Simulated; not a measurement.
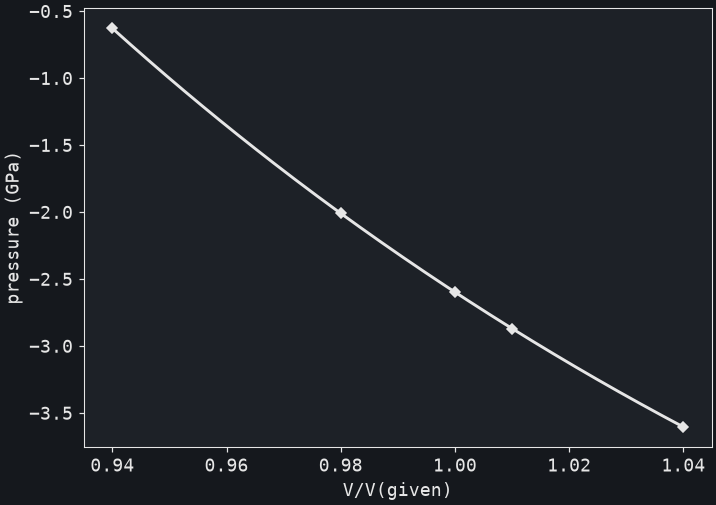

The plot gives the computed pressure against V/V(given).

Calculation: periodic Kohn-Sham DFT of a crystal at fixed atoms, scaled to the stated factor times the given cell; pressure positive in compression. Level: LDA.

> For which of these solids was it computed?
A. Li₂Se, Fm-3m (No. 225), 18.0 Å³/atom
B. Be₂C, Fm-3m (No. 225), 6.8 Å³/atom
C. SnS₂, P-3m1 (No. 164), 20.5 Å³/atom

A, Li₂Se: pressure from −3.606 GPa to −0.629 GPa. The others give: SnS₂, pressure from −0.3 GPa to 11.0 GPa; Be₂C, pressure from −18.4 GPa to −0.5 GPa.

For Be₂C, limits of the calculation: PAW files made with PBE; the volumes run don't bracket the minimum of the energy, so any equilibrium value is extrapolated.

For Li₂Se, limits of the calculation: PAW files made with PBE; the volumes run don't bracket the minimum of the energy, so any equilibrium value is extrapolated.

For SnS₂, limits of the calculation: field gradient without spin-orbit coupling on heavy atoms; shape and atomic fractions are frozen while scaling, which makes layered, chain and framework solids too stiff.

Time and hardware: 14 timed runs behind this (inputs of 3 atoms) needed 1.5 to 17 s of wall time each (median 3 s), on one thread of various Arm Neoverse and Intel Xeon processors. The hosts were shared with other jobs. The program was a development build.
